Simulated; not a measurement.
# Two runs on NiH

System: NiH (2 atoms in the cell).
Method of the first run: DFT PBE, scalar-relativistic, plane waves, PAW, no spin polarisation.

The structure derives from a Materials Project entry. Text and figures count atoms from 1; the logs count them from 0 in places.

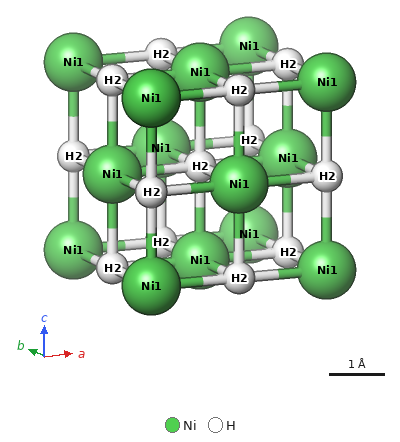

The structure as given in the input (ball-and-stick view of the cell 4 times as large as that of the calculation, set on its symmetry axes, seen slightly off an axis; atoms are numbered from 1 in the order of the input).

## Input file, the first run
```yaml
crystal:
  lattice:
    - [0.0, 1.7467376834, 1.7467376834]
    - [1.7467376834, 0.0, 1.7467376834]
    - [1.7467376834, 1.7467376834, 0.0]
  atoms:
    - { symbol: Ni, position: [0.0, 0.0, 0.0] }
    - { symbol: H, position: [0.5, 0.5, 0.5] }
basis:
  ecutwfc: 420
kpoints:
  mp_grid: { grid: [22, 22, 22] }
hamiltonian:
  xc: pbe
scf:
  occupations: { method: gaussian, width: 0.15 }
output:
  forces: true
  stress: true
  eigenvalues: true
```

Launched with:
```bash
dft run input.yaml --threads 1 --pin off --max-ram 1228MiB --backend cpu --events-out ev --progress --plain --runs-dir out
```

Hardware: 1 thread of Arm Neoverse N1, 90 GiB of memory available, shared host.

## Output, shortened to warnings, some set-up lines, iterations and results (the first run)
```
Basis set: ecut = 420 eV, 181 PW (Γ), exchange–correlation on 36×36×36 points (8 copies of the dense FFT grid, shifted against one another)
Symmetry: 48 space group operations
k-points: 328 of 10648
Initial density: superposition of atomic densities (neutral atoms: chi_scale 0, normalization atom), corrected by the library's trained network
[...]
SCF iter   1: F=—  HF=-5855.321092 eV  |F-HF|=—  |Δ(HF+E_count)|=         —  Δρ=1.99e-3  dr2=1.99e-4  ethr=1.77e-3  ⟨swp⟩=5.0  Hψ=22941  notcnv=0
SCF iter   2: F=—  HF=-5855.321388 eV  |F-HF|=—  |Δ(HF+E_count)|=   2.96e-4  Δρ=1.06e-3  dr2=4.78e-5  ethr=1.05e-6  ⟨swp⟩=2.1  Hψ=10263  notcnv=0
SCF iter   3: F=—  HF=-5855.321553 eV  |F-HF|=—  |Δ(HF+E_count)|=   1.64e-4  Δρ=4.41e-4  dr2=1.01e-5  ethr=2.52e-7  ⟨swp⟩=2.3  Hψ=6715  notcnv=0
SCF iter   4: F=—  HF=-5855.321549 eV  |F-HF|=—  |Δ(HF+E_count)|=   3.53e-6  Δρ=7.99e-5  dr2=3.06e-7  ethr=5.32e-8  ⟨swp⟩=2.2  Hψ=6347  notcnv=0
SCF iter   5: F=—  HF=-5855.321549 eV  |F-HF|=—  |Δ(HF+E_count)|=   2.62e-7  Δρ=5.39e-5  dr2=1.43e-7  ethr=1.61e-9  ⟨swp⟩=1.4  Hψ=4959  notcnv=0
SCF iter   6: F=-5855.321549 eV  HF=-5855.321549 eV  |F-HF|=7.79e-9  |Δ(HF+E_count)|=   2.82e-8  Δρ=1.18e-5  dr2=6.88e-9  ethr=5.26e-10  ⟨swp⟩=4.9  Hψ=16307  notcnv=0
SCF 1 converged in 6 iterations: F = -5855.321549 eV  dr2 = 6.88e-9
SCF converged after 6 iterations
Free energy (F): -5855.321549 eV
Harris-Foulkes:  -5855.321549 eV  (|F-HF|=7.79e-9)
Internal energy: -5855.314660 eV  (E = F + TS)
E sigma→0 (E₀):  -5855.318105 eV
Entropy (-TS):   -0.006889 eV (-3.445 meV/atom)
Fermi energy:    21.126229 eV
--- Per-component energies (eV) ---
  E_band       = -228.646215
  E_kinetic    = 303.901923
  E_local      = -3320.776227  (includes V_loc(G=0)·N_el)
  E_nonlocal   = 642.295862
  E_hartree    = 1401.829023
  E_xc         = -96.484591
  E_vxc        = -124.703735  (∫ρ·V_xc dr)
  E_paw        = -1634.271832  (= ΣΔE_a)
  E_vpaw       = -533.027923  (= ΣTr[D̂ρ^β])
  E_aug_tail   = -0.000440  (compensation charges beyond the density's cutoff)
  E_ewald      = -3151.808378
  E_smearing   = -0.006889  (= −TS)
  E_closure    = -0.000000  (closes the sum)
  Σ components = -5855.321549   (vs F -5855.321549, Δ=0.00e0)
--- Forces (eV/Å), atoms counted from 1 ---
  atom   1  Ni    -0.00000000     0.00000000    -0.00000000
  atom   2  H      0.00000000     0.00000000     0.00000000
  max |Σ_I F_I| component: 1.48e-31 eV/Å
--- Stress (GPa, compression-positive) ---
       57.954750      -0.000000       0.000000
        0.000000      57.954750       0.000000
        0.000000      -0.000000      57.954750
  P = ⅓ Tr σ = 57.9547 GPa (579.547 kbar)
```

The input of the second run differs as follows (lines with − go, lines with + come):
```diff
+  dispersion: d4
+  hubbard: { sites: [{ species: Ni, l: d, u_eff: 4.0 }], double_counting: fll }
```

Predict how the results change.

The total energies belong to different models, so their difference says nothing on which is more stable or more accurate. The pressure goes from 57.95 to 47.75 GPa. The SCF takes 7 iterations against 6. On the same kind of shared host the second run took about 3.1 times as long. The two runs start from different initial densities, which also moves the count.

## Output, shortened to warnings, some set-up lines, iterations and results (the second run)
```
Basis set: ecut = 420 eV, 181 PW (Γ), exchange–correlation on 36×36×36 points (8 copies of the dense FFT grid, shifted against one another)
Symmetry: 48 space group operations
k-points: 328 of 10648
Initial density: superposition of atomic densities (chi_scale 0.1, normalization cell, long waves kept (reshape's long-wave potential 0.00 eV rms))
[...]
SCF iter   1: F=—  HF=-5853.959565 eV  |F-HF|=—  |Δ(HF+E_count)|=         —  Δρ=7.75e-2  dr2=3.32e-1  ethr=1.76e-3  ⟨swp⟩=1.0  Hψ=29316  notcnv=0
SCF iter   2: F=—  HF=-5854.154938 eV  |F-HF|=—  |Δ(HF+E_count)|=   1.95e-1  Δρ=4.71e-2  dr2=1.23e-1  ethr=1.75e-3  ⟨swp⟩=3.3  Hψ=9297  notcnv=0
SCF iter   3: F=—  HF=-5854.180208 eV  |F-HF|=—  |Δ(HF+E_count)|=   2.53e-2  Δρ=5.48e-2  dr2=1.77e-1  ethr=6.47e-4  ⟨swp⟩=2.8  Hψ=11407  notcnv=0  defer=97
SCF iter   4: F=—  HF=-5854.182460 eV  |F-HF|=—  |Δ(HF+E_count)|=   2.25e-3  Δρ=3.36e-3  dr2=9.57e-4  ethr=6.47e-4  ⟨swp⟩=2.1  Hψ=7719  notcnv=0  defer=97
SCF iter   5: F=—  HF=-5854.182041 eV  |F-HF|=—  |Δ(HF+E_count)|=   4.18e-4  Δρ=2.85e-4  dr2=3.50e-6  ethr=5.04e-6  ⟨swp⟩=2.6  Hψ=8383  notcnv=0  defer=62
SCF iter   6: F=—  HF=-5854.182043 eV  |F-HF|=—  |Δ(HF+E_count)|=   1.25e-6  Δρ=3.86e-5  dr2=2.52e-8  ethr=5.26e-10  ⟨swp⟩=5.5  Hψ=25052  notcnv=0
SCF iter   7: F=-5854.182043 eV  HF=-5854.182043 eV  |F-HF|=8.83e-10  |Δ(HF+E_count)|=   8.78e-8  Δρ=5.12e-6  dr2=5.25e-10  ethr=1.33e-10  ⟨swp⟩=4.0  Hψ=13337  notcnv=0
SCF 1 converged in 7 iterations: F = -5854.182043 eV  dr2 = 5.25e-10
SCF converged after 7 iterations
Free energy (F): -5854.182043 eV
Harris-Foulkes:  -5854.182043 eV  (|F-HF|=8.83e-10)
Internal energy: -5854.176673 eV  (E = F + TS)
E sigma→0 (E₀):  -5854.179358 eV
Entropy (-TS):   -0.005369 eV (-2.685 meV/atom)
Fermi energy:    20.329724 eV
--- Per-component energies (eV) ---
  E_band       = -233.860607
  E_kinetic    = 305.482298
  E_local      = -3336.873426  (includes V_loc(G=0)·N_el)
  E_nonlocal   = 648.112062
  E_hartree    = 1414.821616
  E_xc         = -96.056569
  E_vxc        = -124.134336  (∫ρ·V_xc dr)
  E_hubbard    = 1.690539  (on-site DFT+U / exact-exchange correction)
  E_vhub       = -14.729505  (the Hubbard potential's part of the band-sum identity)
  E_paw        = -1638.913370  (= ΣΔE_a)
  E_vpaw       = -541.361023  (= ΣTr[D̂ρ^β])
  E_aug_tail   = -0.000403  (compensation charges beyond the density's cutoff)
  E_ewald      = -3151.808378
  E_disp       = -0.631041  (pairwise vdW)
  E_smearing   = -0.005369  (= −TS)
  E_closure    = -0.000000  (closes the sum)
  Σ components = -5854.182043   (vs F -5854.182043, Δ=0.00e0)
--- Forces (eV/Å), atoms counted from 1 ---
  atom   1  Ni    -0.00000000    -0.00000000     0.00000000
  atom   2  H      0.00000000    -0.00000000    -0.00000000
  max |Σ_I F_I| component: 2.22e-31 eV/Å
--- Stress (GPa, compression-positive) ---
       47.752376      -0.000000       0.000000
        0.000000      47.752376       0.000000
       -0.000000      -0.000000      47.752376
  P = ⅓ Tr σ = 47.7524 GPa (477.524 kbar)
Occupation matrices written to [file]
```

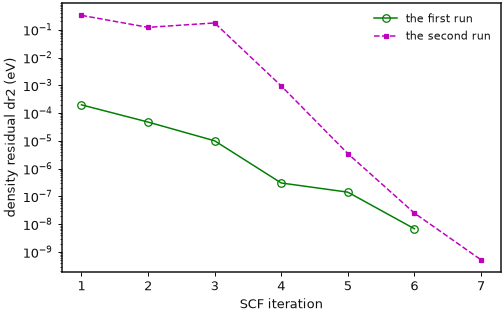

Convergence of the two runs: density residual dr2 against the SCF iteration. The first run takes 6 iterations in all, and the second run takes 7.

## The two runs side by side

```tsv
quantity	the first run	the second run
outcome	converged	converged
free energy per atom (eV)	−2927.6608	−2927.0910
energy per atom, smearing taken to zero (eV)	−2927.6591	−2927.0897
gap on the mesh (eV)	0.00	0.00
pressure (GPa)	57.95	47.75
largest force (eV/Å)	0.000	0.000
SCF iterations	6	7
irreducible k-points	328	328
plane waves at Γ	181	181
wall time (shared host)	5.2 s	16 s
```

For both runs: The run has no spin polarisation, so a magnetic state may lie lower. For the first run: The cell is under a pressure of 58 GPa at this level, so it is not at its equilibrium volume. For the second run: The cell is under a pressure of 48 GPa at this level, so it is not at its equilibrium volume.
